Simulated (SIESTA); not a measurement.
# Energy of Al2O3 along an even scaling of the cell

System: Al2O3 (10 atoms in the cell).
Method: Kohn-Sham DFT of a periodic cell, LDA, PseudoDojo 0.4 standard, converted to PSML, no spin polarisation (SIESTA 5.4.2).

The 6 runs differ only in the geometry, by an even scaling of the cell at fixed fractional positions. The structure derives from a Materials Project entry.

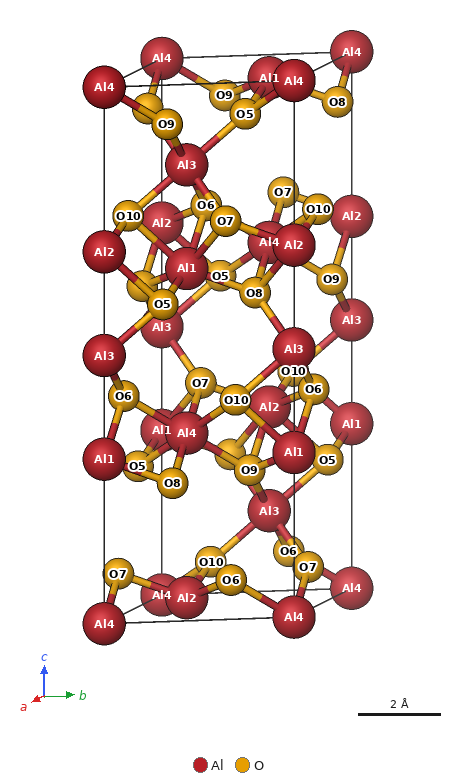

Figure 1. The structure of run 4 (ball-and-stick view of the cell 3 times as large as that of the calculation, set on its symmetry axes, seen slightly off an axis; atoms are numbered from 1 in the order of the input). An atom can appear more than once, as a periodic image.

**Input of run 4**
```
SystemName                      Al2O3
SystemLabel                     Al2O3
NumberOfSpecies                 2
NumberOfAtoms                   10
%block ChemicalSpeciesLabel
  1  13 Al
  2   8 O
%endblock ChemicalSpeciesLabel

LatticeConstant                 1.0 Ang
%block LatticeVectors
     2.3988000139     1.3849478338     4.4627087000
    -2.3988000139     1.3849478338     4.4627087000
     0.0000000000    -2.7698956675     4.4627087000
%endblock LatticeVectors
AtomicCoordinatesFormat         Fractional
%block AtomicCoordinatesAndAtomicSpecies
     0.6931981500     0.6931981500     0.6931981500  1  Al
     0.3068018500     0.3068018500     0.3068018500  1  Al
     0.5000000000     0.5000000000     0.5000000000  1  Al
     0.0000000000     0.0000000000     0.0000000000  1  Al
     0.1079725200     0.3960377100     0.7203614700  2  O
     0.2796385300     0.8920274800     0.6039622900  2  O
     0.6039622900     0.2796385300     0.8920274800  2  O
     0.3960377100     0.7203614700     0.1079725200  2  O
     0.7203614700     0.1079725200     0.3960377100  2  O
     0.8920274800     0.6039622900     0.2796385300  2  O
%endblock AtomicCoordinatesAndAtomicSpecies

%block kgrid.MonkhorstPack
    5   0   0  0.0
    0   5   0  0.0
    0   0   5  0.0
%endblock kgrid.MonkhorstPack
XC.Functional                   LDA
XC.Authors                      PW92
PAO.BasisSize                   DZP
PAO.EnergyShift                 0.003 Ry
Mesh.Cutoff                     800 Ry
OccupationFunction              FD
ElectronicTemperature           0.05 eV
MaxSCFIterations                120
SCF.MustConverge                false
SCF.Mixer.Method                Pulay
SCF.Mixer.Weight                0.25
SCF.Mixer.History               8
SCF.DM.Tolerance                5.0e-05
SCF.H.Tolerance                 1.0e-03 eV
WriteForces                     true
Charge.Mulliken                 end
```

Command:
```bash
siesta < Al2O3.fdf > Al2O3.out 2>&1
```

Lattice vectors (Å) and fractional positions of run 4:
```
   2.398800    1.384948    4.462709
  -2.398800    1.384948    4.462709
   0.000000   -2.769896    4.462709
Al  0.693198  0.693198  0.693198
Al  0.306802  0.306802  0.306802
Al  0.500000  0.500000  0.500000
Al  0.000000  0.000000  0.000000
O   0.107973  0.396038  0.720361
O   0.279639  0.892027  0.603962
O   0.603962  0.279639  0.892027
O   0.396038  0.720361  0.107973
O   0.720361  0.107973  0.396038
O   0.892027  0.603962  0.279639
```

Run 3 differs from it as follows:
```diff
-     2.3988000139     1.3849478338     4.4627087000
-    -2.3988000139     1.3849478338     4.4627087000
-     0.0000000000    -2.7698956675     4.4627087000
+     2.3827001999     1.3756526018     4.4327567324
+    -2.3827001999     1.3756526018     4.4327567324
+     0.0000000000    -2.7513052035     4.4327567324
```

**Results, with one run withheld**

```tsv
run	volume per atom (Å³)	free energy per atom, from the lowest run given (meV)	pressure (GPa)	gap on the mesh (eV)
1	8.362	17.02	13.38	6.78
2	8.540	5.45	7.60	6.52
3	8.718	?	?	?
4	8.896	0.00	−2.32	6.01
5	9.074	4.99	−6.58	5.77
6	9.251	14.48	−10.42	5.54
```

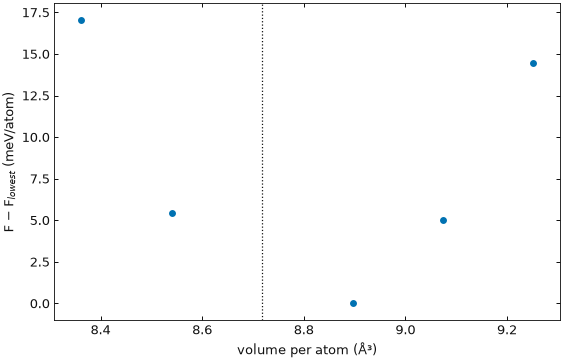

Figure 2. Free energy per atom of the runs given; the dotted line marks run 3.

Estimate the energy of run 3 from the others.

A cubic polynomial in V^(−2/3) (the Birch–Murnaghan form), fitted to the 5 runs given, misses them by at most 0.01 meV per atom. With x = V^(−2/3) − 0.23436 Å⁻², it reads F = −0.67034 − 78.711 x + 2.6249e+05 x² − 83810 x³ (meV per atom). At run 3 it gives −0.03 meV per atom, and the run itself gives −0.03. The slope of the fit gives a pressure −dF/dV of 2.38 GPa there, and the run prints 2.38 GPa. The fit has its minimum at 8.806 Å³ per atom, where V d²F/dV² gives 233 GPa. Cell shape and fractional positions are held, so this is the stiffness under even scaling; the relaxed bulk modulus wasn't computed. The gap on the mesh goes, without turning, from 6.78 eV in run 1 to 5.54 eV in run 6; run 3 has 6.26 eV. These are gaps of this functional on this mesh, which can miss the band edges; they aren't the measured gap.

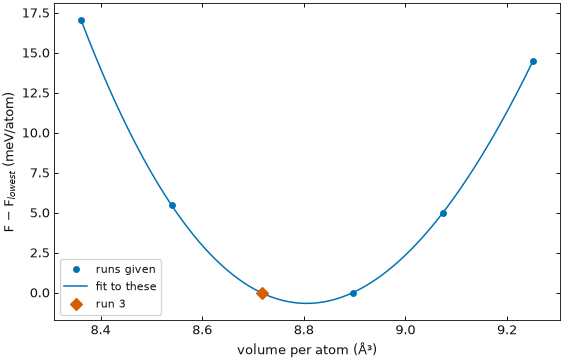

Figure 3. The fit and the withheld run.

**Some lines of the output (run 3)**
```
[...]
outcell: Cell volume (Ang**3)        :     87.1773
stepf: Fermi-Dirac step function
siesta: Etot    =     -2960.013878
siesta: FreeEng =     -2960.013878
        iscf     Eharris(eV)        E_KS(eV)     FreeEng(eV)     dDmax    Ef(eV) dHmax(eV)
siesta: E_KS(eV) =            -2968.6479
siesta: E_KS - E_eggbox =     -2968.6479
siesta: Etot    =     -2968.647888
siesta: FreeEng =     -2968.647888
siesta:         Fermi =      -5.428482
siesta: Cell volume =         87.177282 Ang**3
    Orbital volume contribution        =           8.990350 eV
```

Notes: Points of doubt noted for this run: mulliken charges of long orbitals. With a small basis of atomic orbitals these values can differ much from converged plane-wave results.

Cost: 5 of the runs behind this (LDA single point; inputs of 10 atoms) took 7.6 to 8.9 min of wall time each (median 8.4 min), on one thread of Arm Neoverse V1. The hosts were shared with other jobs.
